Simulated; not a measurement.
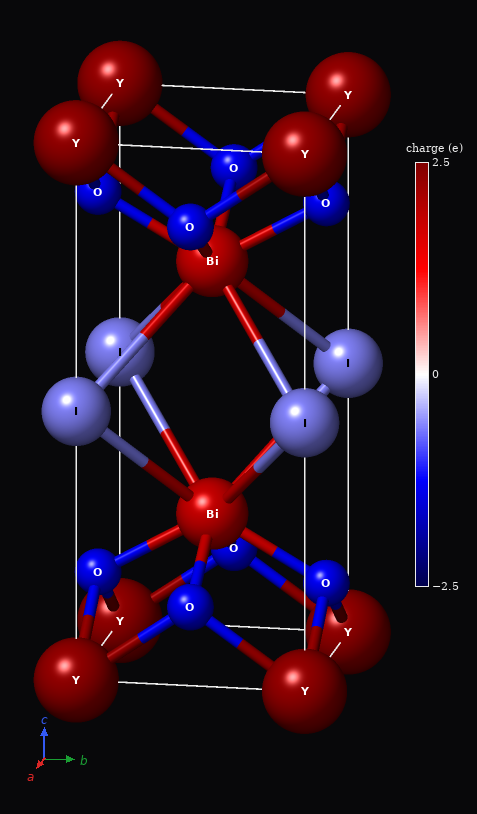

The figure gives a ball-and-stick picture of the atoms, viewed slightly off an axis. One simulation cell is outlined, and atoms on its boundary appear in each equivalent place. The atoms of this YBi$_{2}$IO$_{4}$ cell are coloured by their Bader charge.

Theory: DFT, PAW plane waves, PBE. Numerical settings: E_cut = 420 eV, the zone sampled with 7×7×3 points, Fermi-Dirac smearing of 0.1 eV, no spin polarisation.

What do the colours say about charge transfer?

Most positive: Y; most negative: O. Charges: about Y +2.2 e; Bi +1.7 e; I -0.6 e; O -1.3 e.

Starting structure: a structure as deposited in the Crystallography Open Database, scaled to 97.8 % of the listed volume. What is shown is the relaxed result from DFT, PAW plane waves, PBE.

At this level of theory the cell isn't at rest (compressed, at 5 GPa), so its distances can differ from those at equilibrium, the more so the softer the solid.

Cost: the run behind this (8 atoms in its input) took 51 s (wall time) on 2 threads of Arm Neoverse V2. The command was `dft run input.yaml --threads 2 --pin off --max-ram 3584MiB --backend cpu --events-out ev --progress --plain --runs-dir out`. The host was shared with other jobs. The program was a development build.
